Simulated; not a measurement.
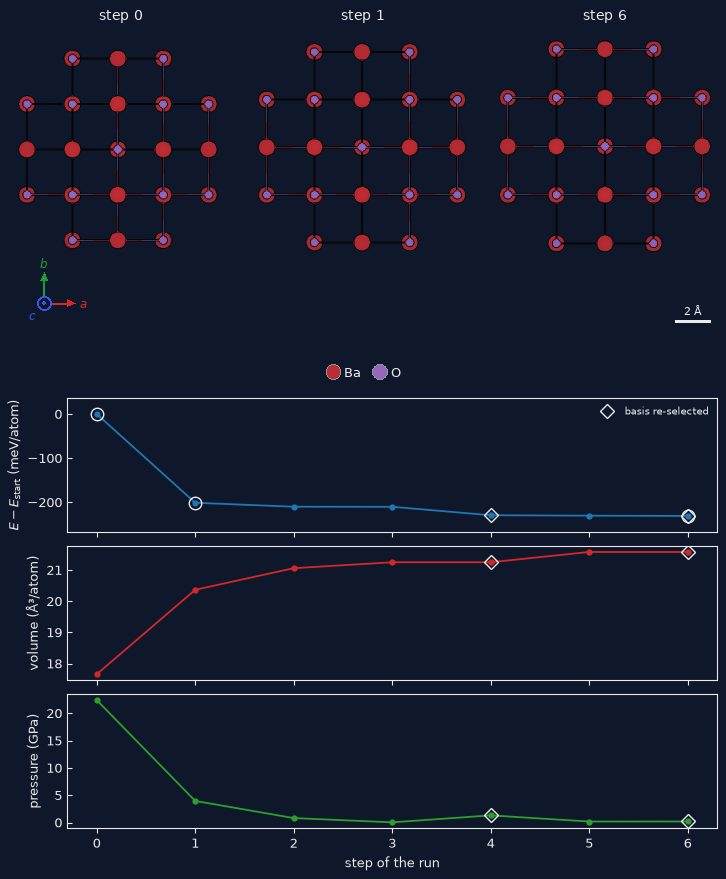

Frames of a relaxation of crystalline BaO (a generated structure, set up in Fm-3m) (coarse preliminary run), marked on the history of the run. Style: ball-and-stick. Shown: the conventional cell (4 times the calculation's cell), along the c axis. Lengths and directions refer to the drawn axes.

Case: Mg → Ba on all its sites, cell and atoms relaxed.

Theory: DFT PBE, scalar-relativistic, plane waves, PAW.

Input file:
```yaml
crystal:
  lattice:
    - [0.0, 2.6040030695, 2.6040030695]
    - [2.6040030695, 0.0, 2.6040030695]
    - [2.6040030695, 2.6040030695, 0.0]
  atoms:
    - { symbol: Ba, position: [0.0, 0.0, 0.0] }
    - { symbol: O, position: [0.5, 0.5, 0.5] }
basis:
  ecutwfc: 420
kpoints:
  mp_grid: { grid: [6, 6, 6] }
hamiltonian:
  xc: pbe
scf:
  occupations: { method: gaussian, width: 0.1 }
output:
  forces: true
  stress: true
  eigenvalues: true
relax:
  adjacent_minimum: "off"
  f_tol: 0.05
  max_steps: 60
  cell: { stress_tol: 0.5 }
```

Launched with:
```bash
dft run input.yaml --threads 1 --pin off --max-ram 2560MiB --backend cpu --events-out ev --progress --plain --runs-dir out
```

**What happens along the run?**

No atom moves by more than 0.005 Å relative to the cell. The drawn cell changes as follows: a = b = c 5.208 → 5.568 Å (+6.9 %); the volume changes by +22.2 %. Among the contacts that change: Ba1–O2 2.604 → 2.784 Å. The space group stays Fm-3m (No. 225). After 4 accepted moves (6 points after the start) the energy has fallen by 231 meV per atom. All forces vanish by symmetry, so only the cell relaxes. Pressure: 22.41 GPa at the start and 0.20 GPa at the end. The SCF was repeated twice at an unchanged geometry on a basis and grid sized afresh for the cell, which shifted the energy by 19.1 meV per atom at most. Energy changes below include the shifts from bases selected anew. From step 0 to 1: volume +15.3 %, energy −201 meV per atom. From step 1 to 6: volume +6.0 %, energy −29.9 meV per atom.

| step | E − E(0), meV/atom | pressure, GPa | volume, Å³/atom | note |
| --- | --- | --- | --- | --- |
| 0 | 0.00 | 22.41 | 17.657 |  |
| 1 | -201.06 | 3.96 | 20.368 |  |
| 2 | -210.03 | 0.83 | 21.060 |  |
| 3 | -210.22 | 0.04 | 21.251 |  |
| 4 | -229.36 | 1.32 | 21.251 | same geometry, new basis |
| 5 | -230.28 | 0.19 | 21.581 |  |
| 6 | -230.95 | 0.20 | 21.581 | same geometry, new basis |

Cost: the PBE cell relaxation behind this (2 atoms in its input) needed 12 s of wall time on one thread of Intel Xeon at 2.5 GHz (Skylake/Cascade Lake), with a peak memory of 0.32 GiB. The host was shared, so the time is rough. The program was a development build.
